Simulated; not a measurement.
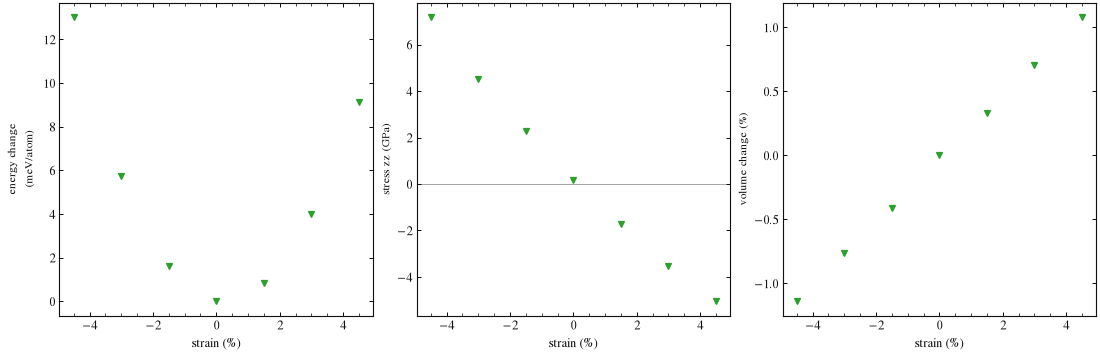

Plotted: energy change, stress zz and volume change against strain for CoSi₂, space group Fm-3m (No. 225).

Cell as given: a = 3.790 Å, b = 3.790 Å, c = 5.360 Å, α = 90.00°, β = 90.00°, γ = 90.00°; 6 atoms.

Computed with an electronic-structure code: energy, stress and cell of a relaxed crystal along a series of strains, atoms and what the cell freedom names relaxed within the symmetry; stress is positive in compression; plane waves with PAW datasets, Γ-centred k mesh; energies extrapolated to zero smearing. Level: PBE, no spin polarisation.

```tsv
setting	value
wave cutoff	420 eV
k mesh	10×10×8
occupations	Gaussian
smearing width	0.1 eV
strain kind	uniaxial along c
cell freedom	lengths a and b free, angles held
```

Question: Does the undistorted structure sit at the bottom of the curve?

Answer: Yes: the energy rises on both sides of the starting structure, which is therefore a minimum along this path.

Question: What does the stress zz do across the range?

Answer: It falls from 7.18 GPa at strain −4.5 % to −5.05 GPa at 4.5 %, and changes sign near 0.1 %.

Caveats: given cell holds a small stress on this mesh; no spin polarisation, a magnetic state may lie lower.

Wall times with 6 atoms in the input: PBE single point, 13 s on one thread of Arm Neoverse V2; PBE cell relaxation (6 runs), 2.6 to 3.3 min each on one thread of Intel Xeon at 2.5 GHz (Skylake/Cascade Lake). This isn't a like-for-like benchmark. The hosts were shared with other jobs. The program was a development build.
